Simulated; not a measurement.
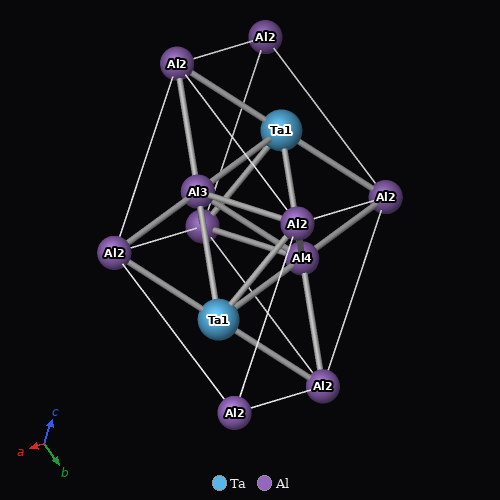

The system is TaAl3 (I4/mmm, No. 139; 4 atoms in the cell); the picture shows the reference structure. 
- The energy is mapped over the lattice constants a and c of the conventional cell.
- Coordinates scanned: (1) lattice constant a (and b); (2) lattice constant c.
- Nothing is relaxed (symmetry fixes all fractional coordinates).
- The grid has 9 × 9 points.
- Points are written as (first, second).
- All energies are given in meV/atom relative to the lowest grid point.
- All numbers below come from an electronic-structure code, DFT PBEsol, scalar-relativistic, plane waves, PAW. Settings: cutoff 420 eV, k-mesh 14×14×14, gaussian smearing 0.15 eV, no spin polarisation.

Its coordinates:

```xyz
4
Lattice="-1.9146 1.9146 4.2515 1.9146 -1.9146 4.2515 1.9146 1.9146 -4.2515" Properties=species:S:1:pos:R:3 pbc="T T T"
Ta    0.0000    0.0000    4.2515
Al    0.0000    0.0000    0.0000
Al    0.0000    1.9146    2.1257
Al    1.9146    0.0000    2.1257
```

Range: lattice constant a (and b) from 3.561 to 4.097 Å; lattice constant c from 8.078 to 8.928 Å.

Question: What will the energy surface look like?

Answer: The lowest grid point is at (3.829 Å, 8.503 Å). No other kind of well shows on this grid. The highest grid point, (3.561 Å, 8.078 Å), lies 302 meV/atom above the lowest. Round the minimum the valley is somewhat tilted: raising lattice constant a (and b) shifts the best value of lattice constant c downwards (coupling k₁₂/√(k₁₁k₂₂) about 0.3).

| lattice constant c ↓, lattice constant a (and b) → | 3.561 | 3.628 | 3.695 | 3.762 | 3.829 | 3.896 | 3.963 | 4.030 | 4.097 |
| --- | --- | --- | --- | --- | --- | --- | --- | --- | --- |
| 8.928 | 207 | 119 | 63 | 35 | 32 | 50 | 87 | 139 | 204 |
| 8.822 | 201 | 111 | 53 | 23 | 19 | 35 | 70 | 120 | 184 |
| 8.716 | 200 | 107 | 47 | 15 | 8 | 23 | 56 | 105 | 167 |
| 8.609 | 203 | 107 | 45 | 11 | 2 | 15 | 46 | 92 | 152 |
| 8.503 | 211 | 113 | 48 | 11 | 0 | 10 | 39 | 84 | 142 |
| 8.397 | 225 | 123 | 55 | 16 | 2 | 10 | 36 | 78 | 134 |
| 8.290 | 244 | 139 | 68 | 26 | 9 | 14 | 38 | 77 | 130 |
| 8.184 | 270 | 162 | 87 | 41 | 21 | 23 | 43 | 80 | 130 |
| 8.078 | 302 | 190 | 111 | 62 | 38 | 37 | 54 | 87 | 134 |

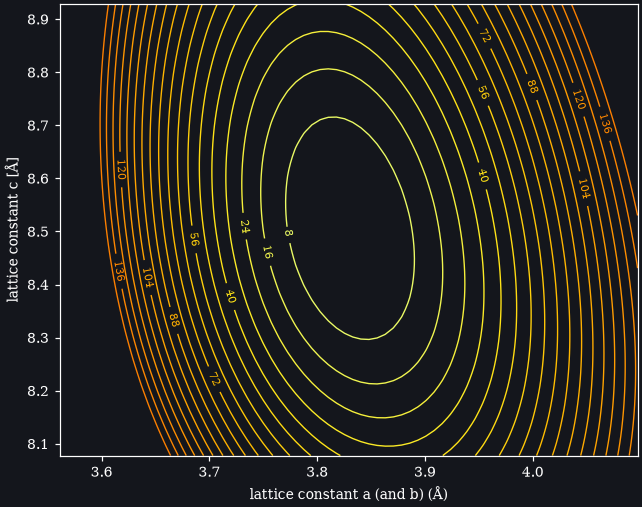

The picture shows contour lines labelled in meV/atom (none above 144). Between grid points the surface is interpolated.

Time for the 81 points that were run: 8.4 min on 2 threads of Arm Neoverse V2, on a shared host.
